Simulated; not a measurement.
Geometry relaxation, with input and output: Si$_{14}$H$_{5}$ (part 1 of 5)

Si$_{14}$H$_{5}$ (slab, 19 atoms in the cell), computed with DFT RPBE, scalar-relativistic, plane waves, PAW, spin-polarised.

The structure derives from an entry of the Crystallography Open Database. The input holds or restrains some coordinates. Forces given for the steps count only the free coordinates.

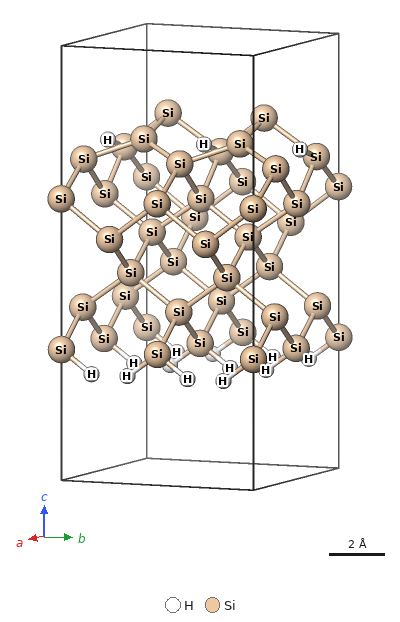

The structure as given in the input (ball-and-stick view of the 1 × 2 repeat of the cell, with the vacuum cut short, seen slightly off an axis). An atom can appear more than once, as a periodic image.

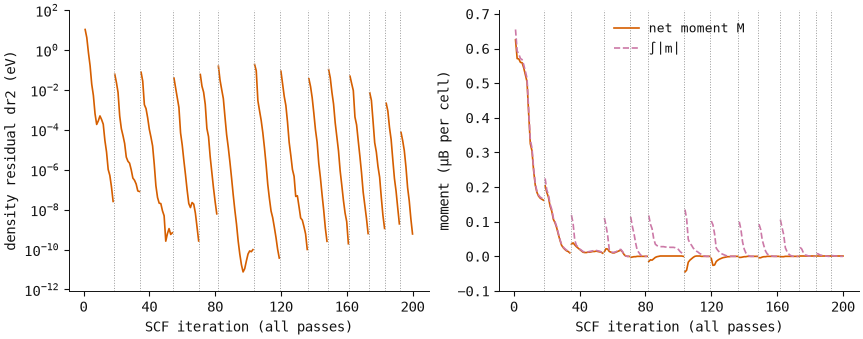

Convergence of the self-consistent field: density residual dr2 and magnetic moment against the SCF iteration. The dotted lines part the SCF passes of the relaxation: geometry steps, rejected trials and re-solves on a re-selected basis. The 14 passes take 8 to 22 iterations each, 200 in all. The net moment goes from 0.6 to 0.0 μB per cell, and ∫|m| falls to zero.

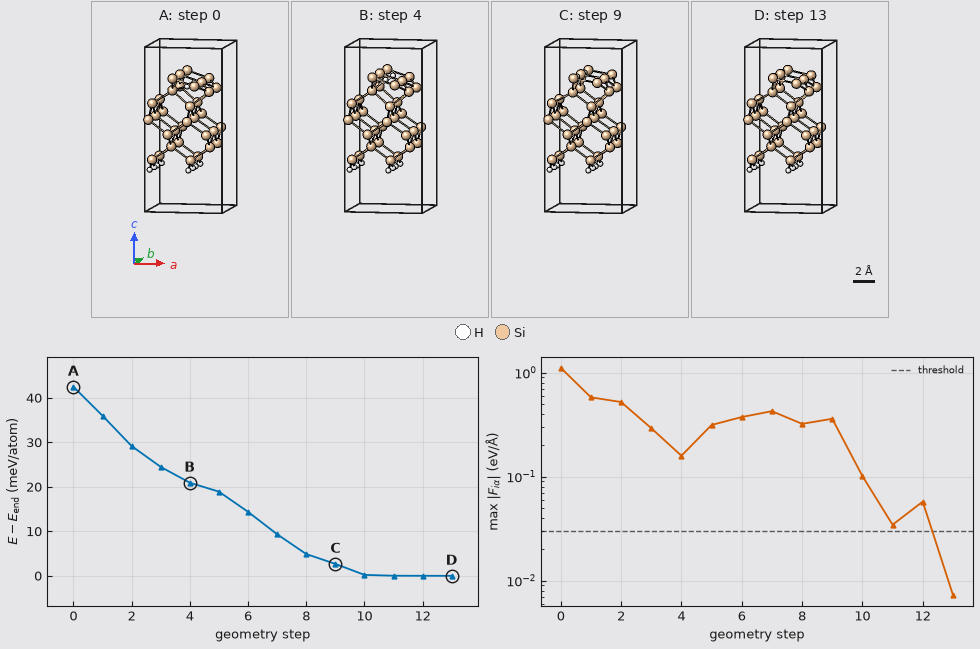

Frames of the restrained relaxation (ball-and-stick view of the 1 × 2 repeat of the cell, with the vacuum cut short (origin shifted), seen slightly off an axis) above the curves, on which the letters mark them (the first geometry is step 0 here and step 1 in the log).

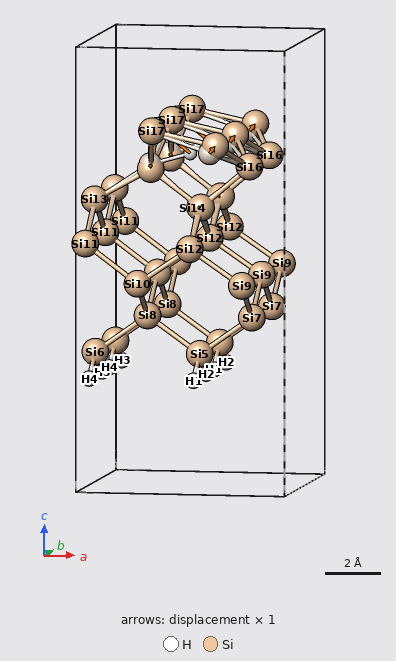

Start (faint) and end (solid) with the displacements as orange arrows, at true length (ball-and-stick view of the 1 × 2 repeat of the cell, with the vacuum cut short (origin shifted), seen slightly off an axis). The atom that moves furthest is H19 (1.62 Å). By element the largest moves are H 1.62 Å, Si 0.35 Å. The cell stays as it was. Among the contacts that change: Si15–Si17 2.419 → 2.563 Å, Si15–H19 1.547 → 1.643 Å, Si17–Si18 2.319 → 2.412 Å, Si14–Si16 2.435 → 2.379 Å. Among the angles that change: Si14–Si15–H19 57.4° → 118.8°, Si13–Si15–H19 162.5° → 126.4°, Si17–Si15–H19 71.9° → 49.8°. Over 13 geometry steps the energy falls by 42.5 meV per atom. The largest force component goes from 1.1 to 0.0073 eV/Å. (Atoms are counted from 1 in the order of the input.)

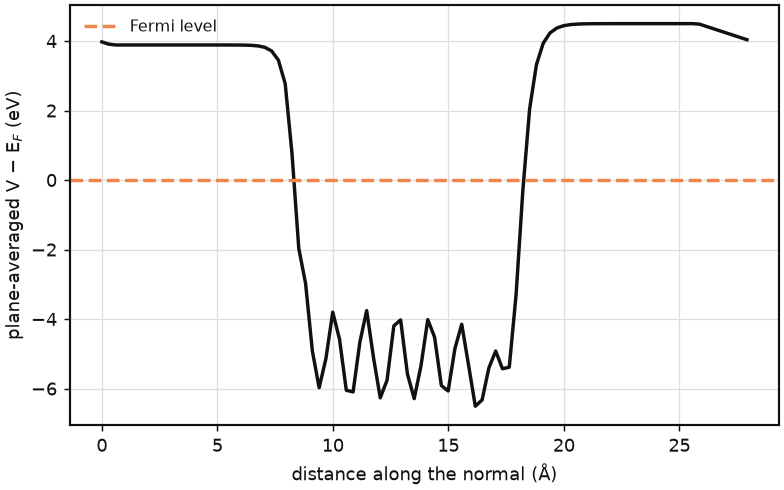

Plane average of the electrostatic potential energy of an electron across the cell, from the Fermi level. The vacuum level lies 4.50 eV above the Fermi level on the upper side and 3.89 eV on the lower.

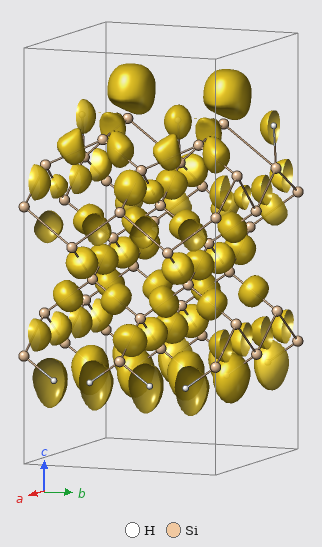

Isosurface of the electron localisation function at 0.85 (yellow), seen slightly off an axis. Core shells and regions of very low density are left out. Sticks mark near contacts. Values along the shortest contacts: Si–Si (2.33 Å): the ELF peaks at about 0.95 between the atoms, which marks a shared electron pair. Core electrons are frozen (PAW), so the fields are smoothed inside the atomic spheres.

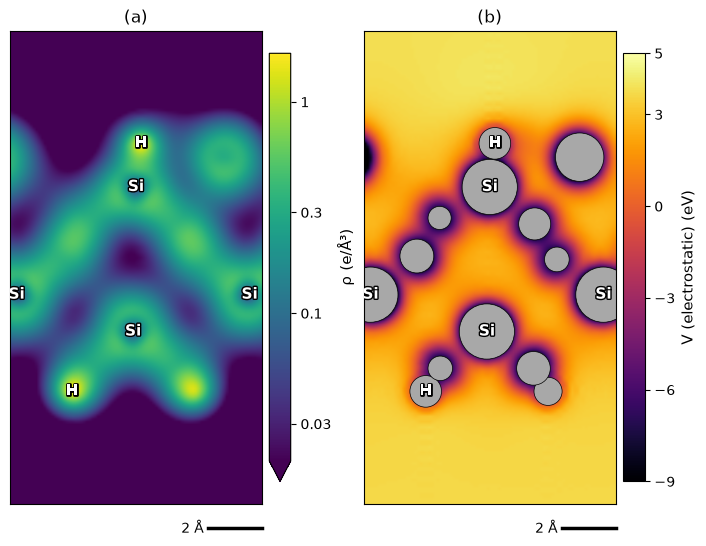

(a) valence electron density; (b) electrostatic potential energy of an electron on the (11̄0) plane of the calculation cell, a cut from vacuum to vacuum. Grey discs, where drawn, cover atomic cores. Atoms in the plane: H and Si. Si–H (1.64 Å): the density is about 0.55 e/Å³ at the midpoint. The density dies away to nearly zero in the vacuum.

These pictures come from the run below.

## Input file
```yaml
crystal:
  lattice:
    - [7.7809171445, 0.0, 0.0]
    - [0.0, 3.8904585722, 0.0]
    - [0.0, 0.0, 28.2132349151]
  atoms:
    - { symbol: H, position: [0.5, 0.6872900771, 0.3012770434] }
    - { symbol: H, position: [0.5, 0.3127099229, 0.3012770434] }
    - { symbol: H, position: [0.0, 0.3127099229, 0.3012770434] }
    - { symbol: H, position: [0.0, 0.6872900771, 0.3012770434] }
    - { symbol: Si, position: [0.5, 0.0, 0.3317707462] }
    - { symbol: Si, position: [0.0, 0.0, 0.3317707462] }
    - { symbol: Si, position: [0.75, 0.0, 0.3805239226] }
    - { symbol: Si, position: [0.25, 0.0, 0.3805239226] }
    - { symbol: Si, position: [0.75, 0.5, 0.429277099] }
    - { symbol: Si, position: [0.25, 0.5, 0.429277099] }
    - { symbol: Si, position: [-0.0005413804, 0.5, 0.4804392132] }
    - { symbol: Si, position: [0.5003387784, 0.5, 0.4756442508] }
    - { symbol: Si, position: [0.0036814755, 0.0, 0.5309802991] }
    - { symbol: Si, position: [0.4914868466, 0.0, 0.5227578473] }
    - { symbol: Si, position: [0.2634414468, 0.0, 0.5782643979] }
    - { symbol: Si, position: [0.73839624, 0.0, 0.5758095454] }
    - { symbol: Si, position: [0.3132275249, 0.5, 0.6273601379] }
    - { symbol: Si, position: [0.5960669362, 0.5, 0.6014562052] }
    - { symbol: H, position: [0.4546472306, 0.0, 0.5933335542], spin: 1.0 }
basis:
  ecutwfc: 420
kpoints:
  mp_grid: { grid: [4, 7, 1] }
hamiltonian:
  xc: rpbe
scf:
  occupations: { method: gaussian, width: 0.05 }
output:
  forces: true
  eigenvalues: true
  populations: true
  write_density: true
  write_potential: true
  elf: true
  volumetric_format: npy
magnetization:
  spin_polarized: true
relax:
  adjacent_minimum: "off"
  f_tol: 0.03
  max_steps: 70
  constraints: [{ sites: [0, 1, 2, 3, 4, 5, 6, 7, 8, 9] }]
efield:
  axis: 3
  dipole_correction: true
```

Launch command:
```bash
dft run input.yaml --threads 2 --pin off --max-ram 5120MiB --backend cpu --events-out ev --progress --plain --runs-dir out
```

## The program's output
```
Engine: dft, x86_64-unknown-linux-gnu
Pseudopotentials: kind: paw
Pseudopotential: H, paw, valence charge 1, recommended cutoff 420 eV (normal), H.paw
Pseudopotential: Si, paw, valence charge 4, recommended cutoff 420 eV (normal), Si.paw
Functional definition: RPBE
  parameter kappa = 0.804
  parameter beta = 0.06672455060314922
  exchange = rpbe_x(kappa = kappa, mu = beta*pi^2/3)
  correlation = pbe_c(beta = beta)
Crystal: 19 atoms, lattice volume = 854.052 Å³
Basis set: ecut = 420 eV, 16777 PW (Γ), exchange–correlation on 108×54×384 points (8 copies of the dense FFT grid, shifted against one another)
Bands: 50, of which v1, the nominal top of the filled ones, is band 31 counted from 1 (30 counted from 0)
Symmetry: 2 space group operations
k-points: 12 of 28 (time reversal used)
Non-local potential: H, projectors of the file, l = 0: 2, l = 1: 1
Non-local potential: Si, projectors of the file, l = 0: 2, l = 1: 2, l = 2: 2
PAW form: soft (Blöchl's): semilocal exchange-correlation on the pseudo side does not see the compensation charge
PAW frozen core: Si, regenerated for the run's functional, and the local potential with it (the file was generated under x = pbe(κ = 0.804, μ = 0.2195149727645171), c = pbe(β = 0.06672455060314922))
PAW one-centre angular grid: H, 110 points (default); XC on 64 Gauss nodes
PAW one-centre angular grid: Si, 110 points (default); XC on 64 Gauss nodes
Initial density: superposition of atomic densities (neutral atoms: chi_scale 0, normalization atom)
Starting moments: Σ|m| = 1 μB on 1 of 19 sites
Initial wavefunctions: pseudopotential atomic-orbital guess
Functional: x = rpbe, c = pbe(β = 0.06672455060314922)
```

Cost: the RPBE relaxation behind this (19 atoms in its input) took 19 min (wall time) on 2 threads of Intel Xeon Platinum 8488C (Sapphire Rapids), with a peak memory of 1.6 GiB. The host was shared, so the time is rough. The program was a development build.
